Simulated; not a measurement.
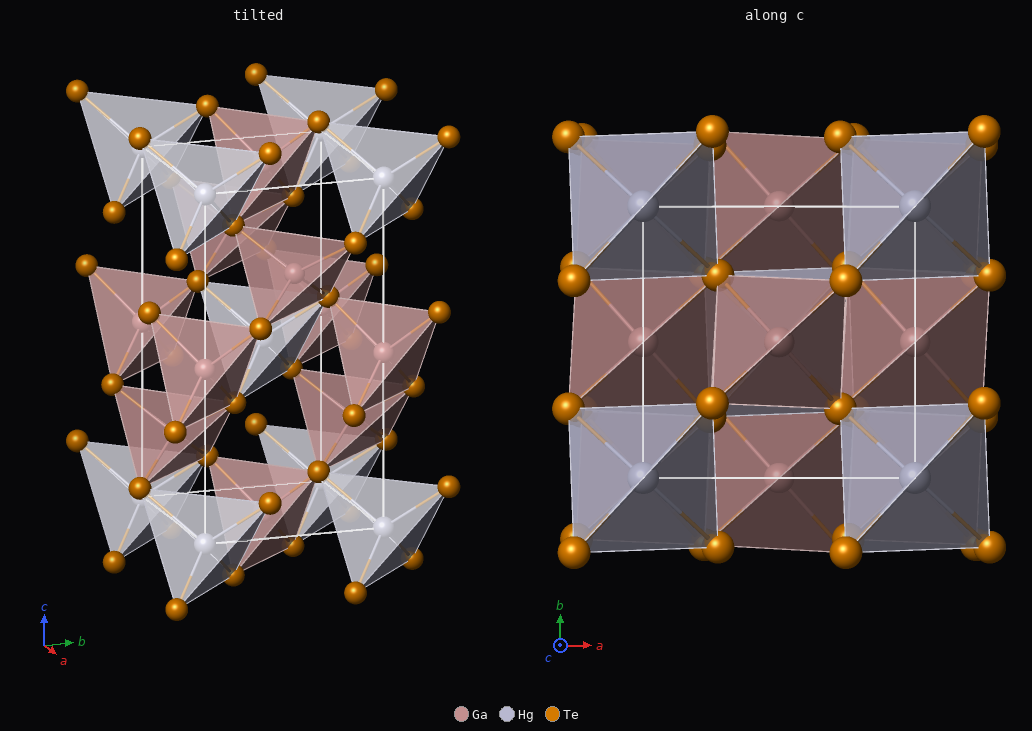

Polyhedral drawing of the structure, looking slightly off an axis and along the c axis. The conventional unit cell is outlined; an atom on or near a face, edge or corner is repeated at each equivalent position. Some atoms of the next cells are drawn as well.

Ga$_{2}$HgTe$_{4}$, space group I-4 (No. 82), a = 6.207 Å, b = 6.207 Å, c = 11.888 Å, α = 90.00°, β = 90.00°, γ = 90.00°. Starting structure: a structure listed in the Materials Project. Earlier steps of the study, as a rule a relaxation of our own, may have changed the cell and positions, so they can lie some per cent off the listed ones. An electronic-structure calculation with the program was run on it.

This one geometry was computed with an electronic-structure code (DFT, plane waves, PAW) at five levels of theory: r2SCAN, HSE06, PBE, PBE with spin-orbit coupling and PBE0. It was relaxed beforehand with r2SCAN.

**Which level gives the highest pressure at this volume, and what does that say about its equilibrium volume?**

Highest: PBE (1.4 GPa) and PBE with spin-orbit coupling (1.4 GPa), which points to the largest equilibrium volume. Lowest, with the smallest volume: r2SCAN (0.0 GPa), HSE06 (-0.1 GPa) and PBE0 (-0.2 GPa). Levels within 0.5 GPa of each other can't be told apart.

**How does the band gap change with the level of theory?**

PBE with spin-orbit coupling: a gap of 0.49 eV, direct; PBE: a gap of 0.76 eV, direct; r2SCAN: a gap of 1.11 eV, direct; HSE06: a gap of 1.48 eV, direct; PBE0: a gap of 2.06 eV, direct.

**Collect the results in a table.**

| level | cutoff (eV) | k-mesh of the run's cell | gap (eV) | pressure (GPa) |
| --- | --- | --- | --- | --- |
| r2SCAN | 500 | 6×6×6 | 1.11 | 0.0 |
| HSE06 | 420 | 4×4×4 | 1.48 | -0.1 |
| PBE | 420 | 6×6×6 | 0.76 | 1.4 |
| PBE with spin-orbit coupling | 420 | 6×6×6 | 0.49 | 1.4 |
| PBE0 | 420 | 4×4×4 | 2.06 | -0.2 |

Gaps are taken on the k-mesh, the band path or extra points of each run.

Time and hardware: 5 timed runs behind this (inputs of 7 atoms) took 23 s to 4.6 min of wall time each (median 1.9 min), on 4 threads of Arm Neoverse V2. For example: PBE band structure, 23 s; r2SCAN single point, 37 s; HSE06 single point, 4.5 min; PBE0 single point, 4.6 min. Launch command: `dft run input.yaml --threads 4 --pin off --max-ram 5529MiB --backend cpu --events-out ev --progress --plain --runs-dir out`. This isn't a like-for-like benchmark. The hosts were shared, so the times are rough. The program was a development build.
